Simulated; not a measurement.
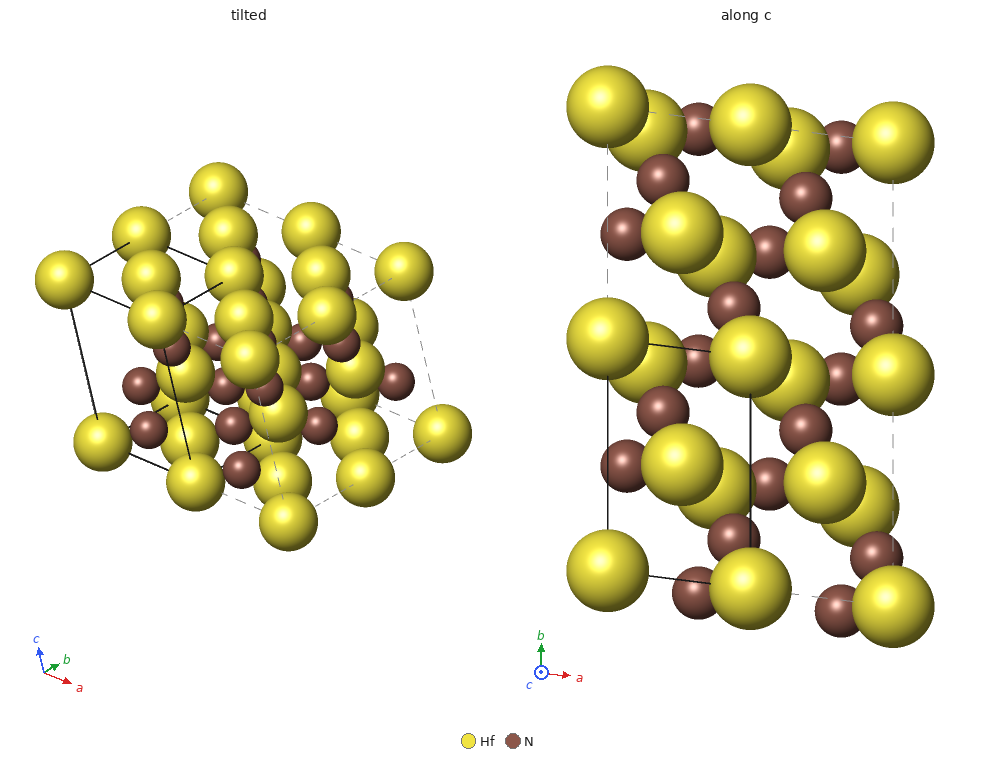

An orthographic spheres-only view of the structure, slightly off an axis and along the c axis. The structure is repeated 2×2×1 times; solid lines mark one unit cell. Cell: a = 3.144 Å, b = 5.446 Å, c = 6.271 Å, α = 115.74°, β = 104.52°, γ = 90.00°.

Give a description of the structure.

- Chemical formula HfN.
- Symmetry: P1 (translations only).
- It is a distorted form of a primitive hexagonal structure, space group P6_3/mmc (No. 194) within 0.25 Å: anti-NiAs type.
- There are 8 atoms in the cell: 4 Hf, 4 N.

Starting structure: a structure listed in the Materials Project. The cell was then strained or its atoms displaced on purpose. It was set up as input for a calculation with the program.

Run time: the r2SCAN single point behind this was stopped at its time limit after 3.2 min of wall time on 2 threads of Intel Xeon Platinum 8375C (Ice Lake). Shared host; development build.
